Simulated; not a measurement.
**Energy of WP2 along an even scaling of the cell**

System: WP2 (6 atoms in the cell).
Method: Kohn-Sham DFT of a periodic cell, PBE, built-in PAW, no spin polarisation.

The 6 runs differ only in the geometry, by an even scaling of the cell at fixed fractional positions. The structure derives from an entry of the Crystallography Open Database.

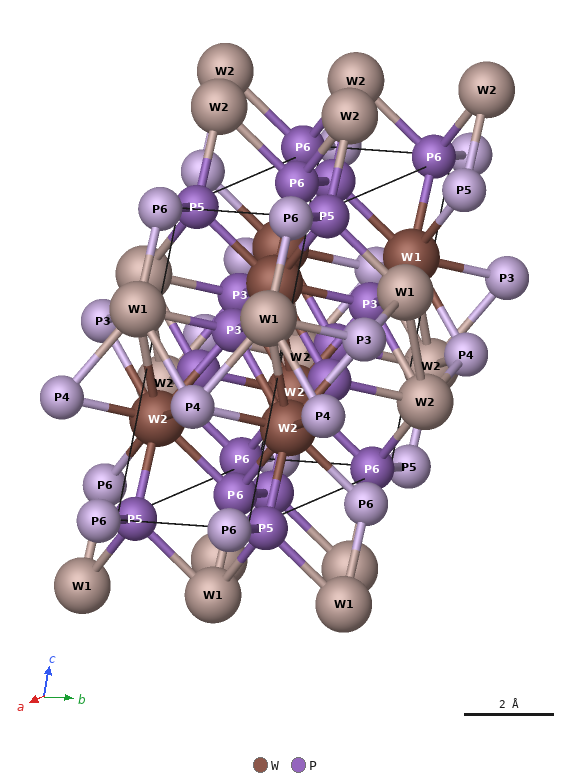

Figure 1. The structure of run 4 (ball-and-stick view of the cell 2 times as large as that of the calculation, set on its symmetry axes, seen slightly off an axis; neighbours outside the cell are drawn fainter; atoms are numbered from 1 in the order of the input).

### Input of run 4
```yaml
crystal:
  lattice:
    - [4.2781465156, -1.5944903719, 0.0]
    - [4.2781465156, 1.5944903719, 0.0]
    - [-3.6855884987, 0.0, 6.5496834439]
  atoms:
    - { symbol: W, position: [0.1582, 0.1582, 0.7065] }
    - { symbol: W, position: [0.8418, 0.8418, 0.2935] }
    - { symbol: P, position: [0.4012, 0.4012, 0.6032] }
    - { symbol: P, position: [0.5988, 0.5988, 0.3968] }
    - { symbol: P, position: [0.862, 0.862, 0.9759] }
    - { symbol: P, position: [0.138, 0.138, 0.0241] }
hamiltonian:
  xc: pbe
  pseudopotentials: { kind: paw }
kpoints:
  mp_grid: { grid: [9, 9, 4] }
scf:
  occupations: { method: fermi_dirac, width: 0.05 }
output:
  forces: true
  stress: true
  eigenvalues: true
```

Command:
```bash
dft run input.yaml --threads 2 --pin off --max-ram 5120MiB --backend cpu --events-out ev --progress --plain --runs-dir out
```

Lattice vectors (Å) and fractional positions of run 4:
```
   4.278147   -1.594490    0.000000
   4.278147    1.594490    0.000000
  -3.685588    0.000000    6.549683
W   0.158200  0.158200  0.706500
W   0.841800  0.841800  0.293500
P   0.401200  0.401200  0.603200
P   0.598800  0.598800  0.396800
P   0.862000  0.862000  0.975900
P   0.138000  0.138000  0.024100
```

Run 2 differs from it as follows:
```diff
-    - [4.2781465156, -1.5944903719, 0.0]
-    - [4.2781465156, 1.5944903719, 0.0]
-    - [-3.6855884987, 0.0, 6.5496834439]
+    - [4.2214756506, -1.5733688072, 0.0]
+    - [4.2214756506, 1.5733688072, 0.0]
+    - [-3.6367670084, 0.0, 6.4629224541]
```

### Results, with one run withheld

| run | volume per atom (Å³) | free energy per atom, from the lowest run given (meV) | pressure (GPa) |
| --- | --- | --- | --- |
| 1 | 14.017 | 31.50 | 12.98 |
| 2 | 14.309 | ? | ? |
| 3 | 14.601 | 2.34 | 3.36 |
| 4 | 14.893 | 0.00 | −0.72 |
| 5 | 15.185 | 4.72 | −4.39 |
| 6 | 15.477 | 15.79 | −7.69 |

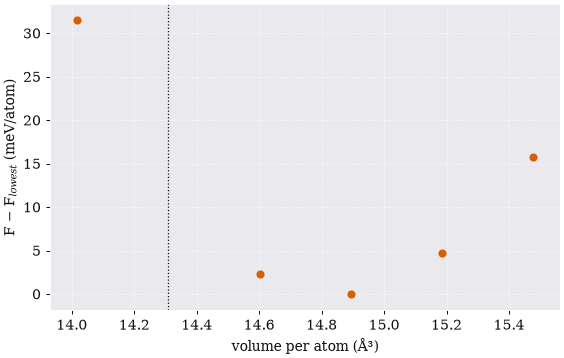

Figure 2. Free energy per atom of the runs given; the dotted line marks run 2.

Estimate the energy of run 2 from the others.

A cubic polynomial in V^(−2/3) (the Birch–Murnaghan form), fitted to the 5 runs given, misses them by under 0.01 meV per atom. With x = V^(−2/3) − 0.16574 Å⁻², it reads F = −0.10797 + 212.53 x + 7.6286e+05 x² + 1.0038e+06 x³ (meV per atom). At run 2 it gives 12.54 meV per atom, and the run itself gives 12.54. The slope of the fit gives a pressure −dF/dV of 7.91 GPa there, and the run prints 7.91 GPa. The fit has its minimum at 14.839 Å³ per atom, where V d²F/dV² gives 201 GPa. Cell shape and fractional positions are held, so this is the stiffness under even scaling; the relaxed bulk modulus wasn't computed.

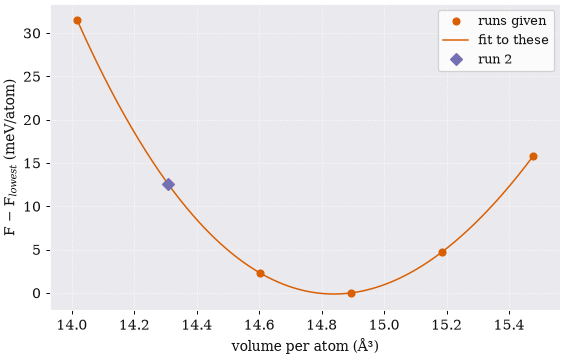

Figure 3. The fit and the withheld run.

### Output, shortened to warnings, some set-up lines, iterations and results (run 2)
```
Basis set: ecut = 420 eV, 1703 PW (Γ), exchange–correlation on 64×64×100 points (8 copies of the dense FFT grid, shifted against one another)
Symmetry: 4 space group operations
k-points: 95 of 324
Initial density: superposition of atomic densities (neutral atoms: chi_scale 0, normalization atom), corrected by the library's trained network
[...]
SCF iter   1: F=—  HF=-23794.629385 eV  |F-HF|=—  |Δ(HF+E_count)|=         —  Δρ=7.61e-3  dr2=4.10e-2  ethr=1.77e-3  ⟨swp⟩=6.4  Hψ=14160  notcnv=0  defer=2
SCF iter   2: F=—  HF=-23794.625584 eV  |F-HF|=—  |Δ(HF+E_count)|=   3.80e-3  Δρ=3.74e-3  dr2=6.48e-3  ethr=8.53e-5  ⟨swp⟩=2.1  Hψ=4118  notcnv=0  defer=15
SCF iter   3: F=—  HF=-23794.626247 eV  |F-HF|=—  |Δ(HF+E_count)|=   6.63e-4  Δρ=1.16e-3  dr2=6.85e-4  ethr=1.35e-5  ⟨swp⟩=2.6  Hψ=4905  notcnv=0  defer=15
SCF iter   4: F=—  HF=-23794.626341 eV  |F-HF|=—  |Δ(HF+E_count)|=   9.40e-5  Δρ=1.37e-4  dr2=1.96e-5  ethr=1.43e-6  ⟨swp⟩=2.2  Hψ=3987  notcnv=0  defer=15
SCF iter   5: F=—  HF=-23794.626343 eV  |F-HF|=—  |Δ(HF+E_count)|=   1.76e-6  Δρ=3.33e-5  dr2=1.39e-6  ethr=4.08e-8  ⟨swp⟩=2.5  Hψ=4324  notcnv=0  defer=15
SCF iter   6: F=-23794.626343 eV  HF=-23794.626343 eV  |F-HF|=2.11e-8  |Δ(HF+E_count)|=   1.44e-7  Δρ=6.17e-6  dr2=5.75e-8  ethr=2.08e-10  ⟨swp⟩=6.4  Hψ=13776  notcnv=0
SCF 1 converged in 6 iterations: F = -23794.626343 eV  dr2 = 5.75e-8
SCF converged after 6 iterations
Free energy (F): -23794.626343 eV
Harris-Foulkes:  -23794.626343 eV  (|F-HF|=2.11e-8)
Internal energy: -23794.610974 eV  (E = F + TS)
E sigma→0 (E₀):  -23794.618658 eV
Entropy (-TS):   -0.015369 eV (-2.562 meV/atom)
Fermi energy:    16.145669 eV
--- Per-component energies (eV) ---
  E_band       = -175.430827
  E_kinetic    = 1201.825653
  E_local      = -2108.093178  (includes V_loc(G=0)·N_el)
  E_nonlocal   = 134.669419
  E_hartree    = 804.857534
  E_xc         = -788.248836
  E_vxc        = -732.102660  (∫ρ·V_xc dr)
  E_paw        = -19403.127247  (= ΣΔE_a)
  E_vpaw       = -281.450281  (= ΣTr[D̂ρ^β])
  E_aug_tail   = -0.000103  (compensation charges beyond the density's cutoff)
  E_ewald      = -3636.494216
  E_smearing   = -0.015369  (= −TS)
  E_closure    = -0.000000  (closes the sum)
  Σ components = -23794.626343   (vs F -23794.626343, Δ=0.00e0)
--- Forces (eV/Å), atoms counted from 1 ---
  atom   1  W      0.11039441     0.00000000    -0.07676699
  atom   2  W     -0.11039441    -0.00000000     0.07676699
  atom   3  P     -0.21863197     0.00000000    -0.11099190
  atom   4  P      0.21863197    -0.00000000     0.11099190
  atom   5  P      0.08068952     0.00000000     0.03070440
  atom   6  P     -0.08068952    -0.00000000    -0.03070440
  max |Σ_I F_I| component: 1.39e-17 eV/Å
--- Stress (GPa, compression-positive) ---
        7.679011       0.000000       0.327420
        0.000000       7.318589      -0.000000
        0.327420      -0.000000       8.742947
  P = ⅓ Tr σ = 7.9135 GPa (79.135 kbar)
```

Notes: Spin–orbit coupling is left out, which matters for W.

Time and hardware: 6 timed runs behind this (PBE single point; inputs of 6 atoms) took 4.5 to 5.3 s of wall time each (median 4.8 s), on 2 threads of AMD EPYC 7B13 (Zen 3). The hosts were shared, so the times are rough. The program was a development build.
